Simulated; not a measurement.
# Geometry relaxation of C8O (part 2 of 2)

Continued. System: C8O (slab, 9 atoms in the cell). Method: DFT PBE+D3(BJ), scalar-relativistic, plane waves, PAW, no spin polarisation; cutoff 420 eV, 12×12×1 k-mesh, Gaussian smearing of 0.1 eV. The structure derives from an entry of the Crystallography Open Database. The input holds or restrains some coordinates. It belongs to a series of runs on one base structure; here: O over the place (0/4, 2/4) of the surface cell, its height relaxed.

Geometry of the input (Å; fractional positions):
```
2.4650  0.0000  0.0000
-1.2325  2.1347  0.0000
0.0000  0.0000  29.1076
C  0.0000  0.0000  0.2920
C  0.6667  0.3333  0.2920
C  0.0000  0.0000  0.4078
C  0.3333  0.6667  0.4078
C  0.0000  0.0000  0.5235
C  0.6667  0.3333  0.5235
C  0.0000  0.0000  0.6393
C  0.3333  0.6667  0.6393
O  0.0000  0.5000  0.6819
```

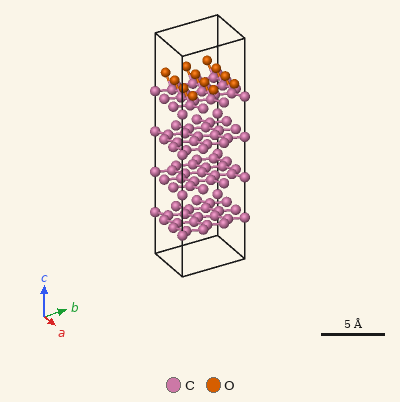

Figure 1. The geometry at step 2 of the log (ball-and-stick view of the 3 × 3 repeat of the cell, with the vacuum cut short, seen slightly off an axis).

## Output, continued
```
SCF iter   1: F=—  HF=-2570.647027 eV  |F-HF|=—  |Δ(HF+E_count)|=         —  Δρ=8.66e-3  dr2=4.46e-2  ethr=1.10e-3  p=-0.077 e·Å  D=-9.15e-2 V/Å  ΔV_dip=2.66 eV  dr2_dipole=6.71e-3  V_vac-E_F(+/−)=6.90/4.23 eV  ⟨swp⟩=3.2  Hψ=3058  notcnv=0  defer=137
efield: sawtooth ramp at fractional position 0.9669 (handed on by an earlier solve), width 0.0400; the density the first Hamiltonian is built on has a dipole p = -0.077 e·Å; the dipole correction subtracts the counter field D = -9.15e-2 V/Å, which shifts the + side's vacuum level by +2.66 eV against the − side's; the planar-averaged density in the ramp window peaks in size at 2.8e-6 e/Å³
preconditioner: auto → LDOS  [insulator: Δε(μ)=0.157 eV  Ē_g=15.267 eV  σ=0.100 eV  W_gap=0.68  n_scr=20 (ndim 8)  ℏωp=18.5 eV  f_vac=0.501  D(μ)=0.35/eV (n_scr^D=4)  ε∞_Penn≈2.5  β→1.0]
SCF iter   2: F=—  HF=-2570.646409 eV  |F-HF|=—  |Δ(HF+E_count)|=   6.19e-4  Δρ=4.03e-3  dr2=1.92e-2  ethr=1.17e-4  p=-0.085 e·Å  D=-1.01e-1 V/Å  ΔV_dip=2.94 eV  dr2_dipole=1.99e-5  V_vac-E_F(+/−)=7.23/4.29 eV  ⟨swp⟩=2.6  Hψ=2600  notcnv=0  defer=149
SCF iter   3: F=—  HF=-2570.640041 eV  |F-HF|=—  |Δ(HF+E_count)|=   6.37e-3  Δρ=7.22e-4  dr2=1.83e-3  ethr=5.06e-5  p=-0.077 e·Å  D=-9.09e-2 V/Å  ΔV_dip=2.65 eV  dr2_dipole=3.74e-7  V_vac-E_F(+/−)=6.93/4.28 eV  ⟨swp⟩=2.0  Hψ=2040  notcnv=0  defer=149
SCF iter   4: F=—  HF=-2570.639819 eV  |F-HF|=—  |Δ(HF+E_count)|=   2.22e-4  Δρ=5.37e-4  dr2=1.06e-3  ethr=4.81e-6  p=-0.078 e·Å  D=-9.23e-2 V/Å  ΔV_dip=2.69 eV  dr2_dipole=3.43e-5  V_vac-E_F(+/−)=6.97/4.28 eV  ⟨swp⟩=2.1  Hψ=1732  notcnv=0  defer=145
SCF iter   5: F=—  HF=-2570.639688 eV  |F-HF|=—  |Δ(HF+E_count)|=   1.30e-4  Δρ=1.26e-4  dr2=4.20e-5  ethr=2.80e-6  p=-0.078 e·Å  D=-9.22e-2 V/Å  ΔV_dip=2.68 eV  dr2_dipole=3.22e-7  V_vac-E_F(+/−)=6.97/4.28 eV  ⟨swp⟩=1.3  Hψ=1520  notcnv=0  defer=135
SCF iter   6: F=-2570.639687 eV  HF=-2570.639685 eV  |F-HF|=1.28e-6  |Δ(HF+E_count)|=   3.27e-6  Δρ=3.45e-5  dr2=1.05e-6  ethr=1.10e-7  p=-0.078 e·Å  D=-9.23e-2 V/Å  ΔV_dip=2.69 eV  dr2_dipole=6.65e-8  V_vac-E_F(+/−)=6.97/4.28 eV  ⟨swp⟩=24.2  Hψ=13411  notcnv=0
SCF 3 converged in 6 iterations: F = -2570.639687 eV  dr2 = 1.05e-6
  Residual-converged pass: ⟨swp⟩=1.0  Hψ=1378  notcnv=0  max |occ|·‖R‖ = 7.0e-9 eV (tolerance 1.0e-8 eV)  dr2=1.05e-6  dr2_onsite=2.16e-8  max |Δocc| = 1.3e-10
  greatest PAW one-centre occupation: 0.896 electrons in one spin orbital (limit 2), on the O atom at site 8 (counted from 0), in its partial waves of l = 0
relax step   3: F+E_penalty+E_count = -2570.63968650 eV  Δ(F+E_penalty+E_count) = -7.885e-2 eV  max|allowed force component| = 4.521e-1 eV/Å  Δτ_max = 0.0600 Å  (6 SCF iters, dr2 threshold 1.00e-4 eV, accepted)
SCF iter   1: F=—  HF=-2570.644348 eV  |F-HF|=—  |Δ(HF+E_count)|=         —  Δρ=2.75e-3  dr2=4.63e-3  ethr=1.10e-4  p=-0.078 e·Å  D=-9.23e-2 V/Å  ΔV_dip=2.69 eV  dr2_dipole=9.35e-4  V_vac-E_F(+/−)=6.95/4.27 eV  ⟨swp⟩=2.0  Hψ=2887  notcnv=0  defer=77
efield: sawtooth ramp at fractional position 0.9669 (handed on by an earlier solve), width 0.0400; the density the first Hamiltonian is built on has a dipole p = -0.078 e·Å; the dipole correction subtracts the counter field D = -9.23e-2 V/Å, which shifts the + side's vacuum level by +2.69 eV against the − side's; the planar-averaged density in the ramp window peaks in size at 2.1e-6 e/Å³
preconditioner: auto → LDOS  [metal: Δε(μ)=0.093 eV  Ē_g=15.226 eV  σ=0.100 eV  W_gap=0.44  n_scr=20 (ndim 8)  ℏωp=18.5 eV  f_vac=0.501  D(μ)=0.44/eV (n_scr^D=6)  β→1.0]
SCF iter   2: F=—  HF=-2570.644207 eV  |F-HF|=—  |Δ(HF+E_count)|=   1.42e-4  Δρ=1.16e-3  dr2=1.31e-3  ethr=1.22e-5  p=-0.080 e·Å  D=-9.48e-2 V/Å  ΔV_dip=2.76 eV  dr2_dipole=5.48e-7  V_vac-E_F(+/−)=7.04/4.28 eV  ⟨swp⟩=2.1  Hψ=2417  notcnv=0  defer=87
SCF iter   3: F=—  HF=-2570.643793 eV  |F-HF|=—  |Δ(HF+E_count)|=   4.13e-4  Δρ=2.44e-4  dr2=7.86e-5  ethr=3.46e-6  p=-0.078 e·Å  D=-9.22e-2 V/Å  ΔV_dip=2.68 eV  dr2_dipole=8.46e-7  V_vac-E_F(+/−)=6.97/4.28 eV  ⟨swp⟩=2.0  Hψ=1884  notcnv=0  defer=87
SCF iter   4: F=—  HF=-2570.643777 eV  |F-HF|=—  |Δ(HF+E_count)|=   1.60e-5  Δρ=6.41e-5  dr2=1.28e-5  ethr=3.36e-8  p=-0.078 e·Å  D=-9.25e-2 V/Å  ΔV_dip=2.69 eV  dr2_dipole=1.06e-7  V_vac-E_F(+/−)=6.98/4.28 eV  ⟨swp⟩=22.3  Hψ=14409  notcnv=0
SCF iter   5: F=-2570.643775 eV  HF=-2570.643775 eV  |F-HF|=1.76e-7  |Δ(HF+E_count)|=   2.04e-6  Δρ=2.25e-5  dr2=1.40e-6  ethr=3.36e-8  p=-0.078 e·Å  D=-9.26e-2 V/Å  ΔV_dip=2.69 eV  dr2_dipole=5.46e-8  V_vac-E_F(+/−)=6.98/4.28 eV  ⟨swp⟩=15.0  Hψ=10801  notcnv=0
SCF 4 converged in 5 iterations: F = -2570.643775 eV  dr2 = 1.40e-6
relax step   4: F+E_penalty+E_count = -2570.64377503 eV  Δ(F+E_penalty+E_count) = -4.089e-3 eV  max|allowed force component| = 5.048e-4 eV/Å  Δτ_max = 0.0183 Å  (5 SCF iters, dr2 threshold 1.28e-5 eV, accepted)
iter 1 solved again at ethr=3.68e-9 eV; its pass at ethr=3.10e-3 eV (dr2=1.40e-6 eV) is discarded
SCF iter   1: F=—  HF=-2570.643808 eV  |F-HF|=—  |Δ(HF+E_count)|=         —  Δρ=2.26e-5  dr2=1.40e-6  ethr=3.68e-9  p=-0.078 e·Å  D=-9.26e-2 V/Å  ΔV_dip=2.69 eV  dr2_dipole=5.84e-8  V_vac-E_F(+/−)=6.98/4.28 eV  ⟨swp⟩=1.0  Hψ=3440  notcnv=0
efield: sawtooth ramp at fractional position 0.9669 (handed on by an earlier solve), width 0.0400; the density the first Hamiltonian is built on has a dipole p = -0.078 e·Å; the dipole correction subtracts the counter field D = -9.26e-2 V/Å, which shifts the + side's vacuum level by +2.69 eV against the − side's; the planar-averaged density in the ramp window peaks in size at 2.1e-6 e/Å³
preconditioner: auto → LDOS  [metal: Δε(μ)=0.075 eV  Ē_g=15.226 eV  σ=0.100 eV  W_gap=0.37  n_scr=20 (ndim 8)  ℏωp=18.5 eV  f_vac=0.501  D(μ)=0.48/eV (n_scr^D=6)  β→1.0]
SCF iter   2: F=—  HF=-2570.643777 eV  |F-HF|=—  |Δ(HF+E_count)|=   3.10e-5  Δρ=4.41e-5  dr2=8.36e-6  ethr=3.68e-9  p=-0.078 e·Å  D=-9.27e-2 V/Å  ΔV_dip=2.70 eV  dr2_dipole=3.43e-7  V_vac-E_F(+/−)=6.98/4.28 eV  ⟨swp⟩=2.9  Hψ=1850  notcnv=0
SCF iter   3: F=-2570.643776 eV  HF=-2570.643776 eV  |F-HF|=1.69e-8  |Δ(HF+E_count)|=   7.07e-7  Δρ=2.91e-6  dr2=2.83e-8  ethr=2.63e-10  p=-0.078 e·Å  D=-9.26e-2 V/Å  ΔV_dip=2.70 eV  dr2_dipole=1.20e-10  V_vac-E_F(+/−)=6.98/4.28 eV  ⟨swp⟩=13.2  Hψ=10146  notcnv=0
SCF 5 converged in 3 iterations: F = -2570.643776 eV  dr2 = 2.83e-8
relax step   5: F+E_penalty+E_count = -2570.64377617 eV  Δ(F+E_penalty+E_count) = -1.135e-6 eV  max|allowed force component| = 9.526e-4 eV/Å  Δτ_max = 0.0000 Å  (3 SCF iters, accepted)
WARN: The output density's exchange-correlation potential varies sharply where the density is thin. Do not read a vacuum level from v_tot or v_xc, or from such a field of the output density. On a cell that repeats whose density bears no net charge and no dipole along the vacuum's axis use v_es (v_loc + v_h of the components); under efield.dipole_correction with no amplitude use v_es + v_field, which holds any external_charges[].barrier, or the levels of the report's work_function block, which leave it out; under a non-zero efield.amplitude the vacuum is tilted and has no level; on a cell that repeats and bears such a dipole with no correction it is tilted too, and efield.dipole_correction with no amplitude gives each side of its ramp a level where efield: is served; in a cell that repeats whose density bears a net charge (total_charge, or a fill off its count) it is curved and has none; of a slab under crystal.periodic whose density bears no net charge use v_es, which has a level on each side, short of where the two are joined; of another it falls or rises all the way out and has none; of a slab beside external_charges read slab_vacuum_level instead, which it has where they leave it neutral. The grid or the basis barely resolves most such structure, and the values can differ between equally converged runs; as a rule a tighter scf.convergence.dr2_threshold does not remove it. Where the density itself ripples (under the LDA too) a higher basis.ecutwfc lessens it. The files hold the spikes' plane waves up to the density's cutoff. Files: v_tot_of_output_density and the like, and their columns of v_z.tsv (output.write_potential); v_xc_of_output_density and the like, and their columns of v_comp_z.tsv (output.write_potential_components). Measured: with its Gaussian average of σ = 0.25 Å subtracted twice, the exchange-correlation potential is over 0.1 eV at 22 of the grid points where the equally averaged density (valence and model cores) is under 1e-3 e/Å³, and 0.195 eV at the most among them, at an averaged density of 2.2e-7 e/Å³. The input density's (outcome.potential() and, of a run that writes arrays, v_tot and v_xc) is over 0.1 eV, so measured, at 13 points of its own thin density, 0.146 eV at the most. See output.write_potential in the manual, Limitations
SCF converged after 3 iterations
Free energy (F): -2570.643776 eV
Harris-Foulkes:  -2570.643776 eV  (|F-HF|=1.69e-8)
Internal energy: -2570.641393 eV  (E = F + TS)
E sigma→0 (E₀):  -2570.642585 eV
Entropy (-TS):   -0.002383 eV (-0.265 meV/atom)
Fermi energy:    0.879116 eV
Dipole field:    D = -0.092592 V/Å  (p = -0.078374 e·Å, saw-weighted, corrected)
Work function:   Φ+ = 6.9796 eV   Φ− = 4.2845 eV
Levels:          The Fermi level and band energies are counted from a zero that moves with the ramp; work functions are not
--- Per-component energies (eV) ---
  E_band       = -328.128615
  E_kinetic    = 905.387228
  E_local      = -32205.697370  (includes V_loc(G=0)·N_el)
  E_nonlocal   = 267.351087
  E_hartree    = 15681.481510
  E_xc         = -458.526406
  E_vxc        = -570.676239  (∫ρ·V_xc dr)
  E_paw        = -951.725939  (= ΣΔE_a)
  E_vpaw       = -88.869861  (= ΣTr[D̂ρ^β])
  E_aug_tail   = 0.002292  (compensation charges beyond the density's cutoff)
  E_efield     = 0.003628  (sawtooth field / dipole correction)
  E_vefield    = 1.401948  (∫n·V_field dr)
  E_ewald      = 14192.251370
  E_disp       = -1.168793  (pairwise vdW)
  E_smearing   = -0.002383  (= −TS)
  E_closure    = -0.000000  (closes the sum)
  Σ components = -2570.643776   (vs F -2570.643776, Δ=0.00e0)
--- Forces (eV/Å), atoms counted from 1 ---
  atom   1  C      0.00000820     0.00000474     0.01246851
  atom   2  C     -0.00000789    -0.00000455    -0.01126144
  atom   3  C     -0.00004045    -0.00002336    -0.01025458
  atom   4  C     -0.00002243    -0.00001295     0.01009277
  atom   5  C     -0.00325562    -0.00187963     0.01166828
  atom   6  C     -0.00322738    -0.00186333     0.02629567
  atom   7  C     -0.22106959    -0.12763459    -0.76901247
  atom   8  C     -1.30065475    -0.75093337     0.72900862
  atom   9  O      1.52826722     0.88234549     0.00095264
  max |Σ_I F_I| component: 4.20e-5 eV/Å
--- Band table (eV; the first three rows and the last of 43) ---
  k-point 0: bands = ["-23.2423", "-19.1378", "-18.7283", "-18.5780", "-16.2815", "-7.7874", "-7.2456", "-6.8180", "-6.1346", "-4.7261", "-4.1794", "-2.6181", "-2.6181", "-2.1886", "-2.1886", "-2.1411", "-2.1411", "0.1625", "0.9628", "0.9965", "4.4556", "5.5280", "5.9873", "7.0761", "7.5485", "7.6496", "7.8059", "8.6270"]
  k-point 1: bands = ["-23.0895", "-18.9734", "-18.5637", "-18.4147", "-16.1687", "-7.6085", "-7.0832", "-6.6510", "-5.9486", "-5.4609", "-4.4769", "-3.2714", "-2.9579", "-2.8422", "-2.7925", "-2.5287", "-2.4799", "-0.0349", "0.6248", "1.3319", "4.6769", "5.7499", "6.2164", "7.3272", "7.7670", "7.9145", "8.1103", "8.8064"]
  k-point 2: bands = ["-22.6382", "-18.4820", "-18.0717", "-17.9266", "-15.8512", "-7.2218", "-7.0610", "-6.5758", "-6.1122", "-5.4008", "-5.2526", "-4.9140", "-4.4864", "-4.4295", "-3.7535", "-3.3247", "-3.2738", "-0.5517", "-0.1266", "1.9206", "5.3390", "6.3823", "6.8855", "7.9213", "8.1009", "8.5041", "8.7630", "8.8151"]
  k-point 42: bands = ["-19.8722", "-14.5513", "-13.8761", "-13.4515", "-13.3751", "-12.8406", "-12.5378", "-12.4080", "-12.3428", "-7.9377", "-6.0114", "-5.5831", "-5.5760", "-5.5287", "-3.0737", "-2.0567", "-1.6576", "-1.3445", "0.0878", "1.8043", "2.0529", "2.4238", "2.7737", "3.7636", "7.7478", "8.1673", "8.2766", "8.3611"]
--- Relaxed structure (5 steps of the walk, 5 accepted, 0 SCFs on fresh bases) ---
  F+E_penalty+E_count = -2570.64377617 eV   max|allowed force component| = 9.526e-4 eV/Å
  atoms:
    - { symbol: C, position: [0.0, 0.0, 0.29201946460000006] }
    - { symbol: C, position: [0.6666666667000001, 0.3333333333500001, 0.29201945660000006] }
    - { symbol: C, position: [0.0, 0.0, 0.40776967070000003] }
    - { symbol: C, position: [0.3333333333000001, 0.6666666666500001, 0.4077696627000001] }
    - { symbol: C, position: [0.0, 0.0, 0.5235198769000001] }
    - { symbol: C, position: [0.6666666667000001, 0.3333333333500001, 0.5235198689000001] }
    - { symbol: C, position: [0.0, 0.0, 0.6392700831000001] }
    - { symbol: C, position: [0.3333333333000001, 0.6666666666500001, 0.6392700751000002] }
    - { symbol: O, position: [2.7755575615628914e-17, 0.5000000000000001, 0.6867941768733197] }
```

## Trajectory as extended XYZ (Å, eV, eV/Å), 5 frames, from step=1 to step=5
```
9
Lattice="2.4650 0.0000 0.0000 -1.2325 2.1347 0.0000 0.0000 0.0000 29.1076" Properties=species:S:1:pos:R:3:forces:R:3 step=1 energy=-2570.33568
C     0.0000    0.0000    8.5000    0.0000   0.0000   0.0118
C     1.2325    0.7116    8.5000    0.0000   0.0000  -0.0116
C     0.0000    0.0000   11.8692   -0.0001   0.0000  -0.0073
C     0.0000    1.4232   11.8692    0.0000   0.0000   0.0080
C     0.0000    0.0000   15.2384   -0.0015  -0.0009   0.0076
C     1.2325    0.7116   15.2384   -0.0046  -0.0027   0.0259
C     0.0000    0.0000   18.6076   -0.2829  -0.1634  -2.7370
C     0.0000    1.4232   18.6076   -0.8691  -0.5017  -2.0751
O    -0.6162    1.0674   19.8477    1.1582   0.6687   4.7775
9
Lattice="2.4650 0.0000 0.0000 -1.2325 2.1347 0.0000 0.0000 0.0000 29.1076" Properties=species:S:1:pos:R:3:forces:R:3 step=2 energy=-2570.56084
C     0.0000    0.0000    8.5000    0.0000   0.0000   0.0121
C     1.2325    0.7116    8.5000    0.0000   0.0000  -0.0116
C     0.0000    0.0000   11.8692   -0.0001   0.0000  -0.0085
C     0.0000    1.4232   11.8692    0.0000   0.0000   0.0091
C     0.0000    0.0000   15.2384   -0.0023  -0.0013   0.0089
C     1.2325    0.7116   15.2384   -0.0040  -0.0023   0.0255
C     0.0000    0.0000   18.6076   -0.2632  -0.1520  -1.7298
C     0.0000    1.4232   18.6076   -1.1473  -0.6624  -0.5625
O    -0.6162    1.0674   19.9126    1.4172   0.8182   2.2545
9
Lattice="2.4650 0.0000 0.0000 -1.2325 2.1347 0.0000 0.0000 0.0000 29.1076" Properties=species:S:1:pos:R:3:forces:R:3 step=3 energy=-2570.63969
C     0.0000    0.0000    8.5000    0.0000   0.0000   0.0124
C     1.2325    0.7116    8.5000    0.0000   0.0000  -0.0113
C     0.0000    0.0000   11.8692    0.0000   0.0000  -0.0099
C     0.0000    1.4232   11.8692    0.0000   0.0000   0.0100
C     0.0000    0.0000   15.2384   -0.0030  -0.0018   0.0112
C     1.2325    0.7116   15.2384   -0.0034  -0.0020   0.0263
C     0.0000    0.0000   18.6076   -0.2318  -0.1339  -0.9642
C     0.0000    1.4232   18.6076   -1.2781  -0.7379   0.4723
O    -0.6162    1.0674   19.9726    1.5167   0.8757   0.4521
9
Lattice="2.4650 0.0000 0.0000 -1.2325 2.1347 0.0000 0.0000 0.0000 29.1076" Properties=species:S:1:pos:R:3:forces:R:3 step=4 energy=-2570.64378
C     0.0000    0.0000    8.5000    0.0000   0.0000   0.0124
C     1.2325    0.7116    8.5000    0.0000   0.0000  -0.0113
C     0.0000    0.0000   11.8692    0.0000   0.0000  -0.0102
C     0.0000    1.4232   11.8692    0.0000   0.0000   0.0101
C     0.0000    0.0000   15.2384   -0.0033  -0.0019   0.0115
C     1.2325    0.7116   15.2384   -0.0032  -0.0019   0.0262
C     0.0000    0.0000   18.6076   -0.2211  -0.1276  -0.7690
C     0.0000    1.4232   18.6076   -1.3008  -0.7510   0.7292
O    -0.6162    1.0674   19.9910    1.5284   0.8824   0.0005
9
Lattice="2.4650 0.0000 0.0000 -1.2325 2.1347 0.0000 0.0000 0.0000 29.1076" Properties=species:S:1:pos:R:3:forces:R:3 step=5 energy=-2570.64378
C     0.0000    0.0000    8.5000    0.0000   0.0000   0.0125
C     1.2325    0.7116    8.5000    0.0000   0.0000  -0.0113
C     0.0000    0.0000   11.8692    0.0000   0.0000  -0.0103
C     0.0000    1.4232   11.8692    0.0000   0.0000   0.0101
C     0.0000    0.0000   15.2384   -0.0033  -0.0019   0.0117
C     1.2325    0.7116   15.2384   -0.0032  -0.0019   0.0263
C     0.0000    0.0000   18.6076   -0.2211  -0.1276  -0.7690
C     0.0000    1.4232   18.6076   -1.3007  -0.7509   0.7290
O    -0.6162    1.0674   19.9910    1.5283   0.8823   0.0010
```

## Results in brief

- outcome: converged under the restraints of the input
- electrons treated: 38
- free energy: −2570.6438 eV
- work function, top face: 6.98 eV
- work function, bottom face: 4.28 eV
- Fermi energy: 0.879 eV
- gap on the k-point mesh: none (metallic)
- final volume: 153.17 Å³
- work function (upper face): 6.98 eV
- largest force (length of the vector) at the end, held atoms and coordinates included: 1.765 eV/Å
- hardware: 2 threads of Arm Neoverse V1, 24 GiB of memory available, shared host
- wall time: 80 s (CPU time 2.6 min)
- peak memory: 0.46 GiB

## Notes

Notes on the run: the exchange-correlation potential is rough where the density is thin.
